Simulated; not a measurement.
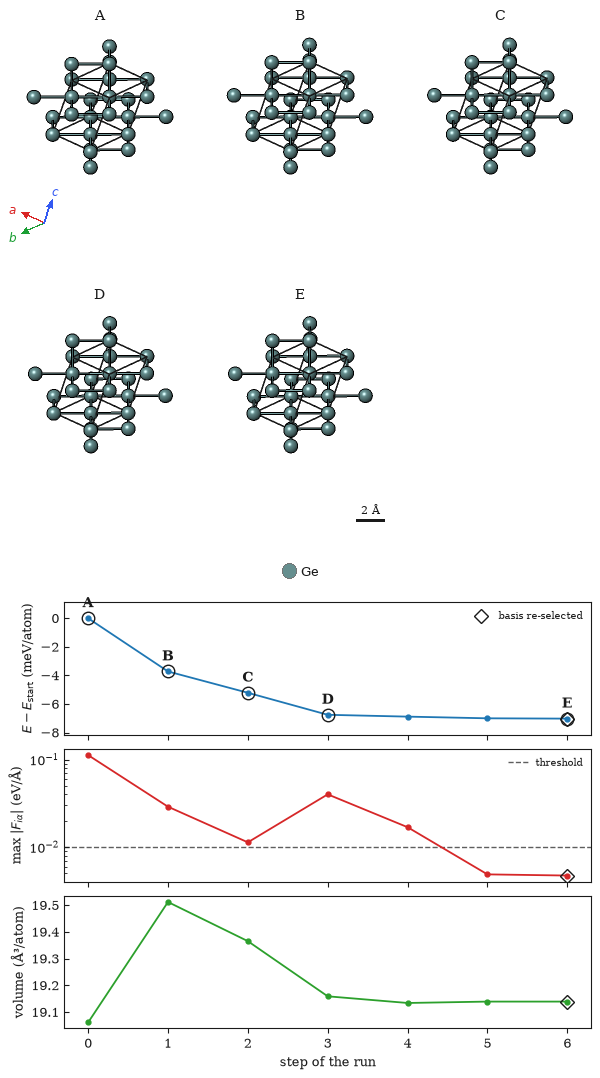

Frames of a relaxation of a crystal of Ge (a generated structure, set up in Fmmm), marked on the history of the run. Style: ball-and-stick. Shown: the reduced cell, from a free direction. Lengths and directions refer to the drawn axes.

Case: As → Ge on all its sites, cell and atoms relaxed.

Theory: DFT PBE+D3(BJ), scalar-relativistic, plane waves, PAW.

Input
```yaml
crystal:
  lattice:
    - [1.9328439193, -5.0564857623, 0.0]
    - [1.9328439193, 5.0564857623, 0.0]
    - [0.0, 0.0, 3.9006521183]
  atoms:
    - { symbol: Ge, position: [0.1331697382, 0.8668302618, 1.0000058094] }
    - { symbol: Ge, position: [0.6331697382, 0.3668302618, 0.4999941906] }
    - { symbol: Ge, position: [0.8668302618, 0.1331697382, -5.8094e-06] }
    - { symbol: Ge, position: [0.3668302618, 0.6331697382, 0.5000058094] }
basis:
  ecutwfc: 420
kpoints:
  mp_grid: { grid: [12, 12, 12] }
hamiltonian:
  xc: pbe
  dispersion: d3bj
scf:
  occupations: { method: gaussian, width: 0.1 }
output:
  forces: true
  stress: true
  eigenvalues: true
relax:
  adjacent_minimum: "off"
  f_tol: 0.01
  max_steps: 60
  cell: { stress_tol: 0.1 }
```

Launched with:
```bash
dft run input.yaml --threads 1 --pin off --max-ram 2560MiB --backend cpu --events-out ev --progress --plain --runs-dir out
```

Q: Describe the path.

A: The largest moves relative to the cell, 0.057 Å, are those of Ge1, Ge2, Ge3 and Ge4. Ge1 goes along [1 0 2]. The drawn cell changes as follows: a 3.866 → 3.779 Å (−2.2 %), b 3.901 → 3.861 Å (−1.0 %), c 5.413 → 5.576 Å (+3.0 %), β 110.9° → 109.8°; the volume changes by +0.4 %. Some distances before and after: Ge1–Ge2 2.746 → 2.701 Å, Ge1–Ge3 2.693 → 2.681 Å. The space group stays Fmmm (No. 69). Over 5 accepted moves (6 points after the start) the energy falls by 7.0 meV per atom. The largest force component goes from 0.11 to 0.0047 eV/Å. The pressure goes from 0.62 to 0.01 GPa. The SCF was repeated once at an unchanged geometry on a basis and grid sized afresh for the cell, which shifted the energy by less than 0.05 meV per atom at most. The run took 3.1 min on 1 thread of Intel(R) Xeon(R) Platinum 8488C (Sapphire Rapids) (shared host), peak memory 0.83 GiB. Energy changes below include the shifts from bases selected anew. From step 0 to 1: Ge atoms move most (0.04 Å), volume +2.4 %, energy −3.7 meV per atom. From step 1 to 2: volume −0.8 %, energy −1.5 meV per atom. From step 2 to 3: volume −1.1 %, energy −1.5 meV per atom. From step 3 to 6: volume −0.1 %, energy −0.3 meV per atom.
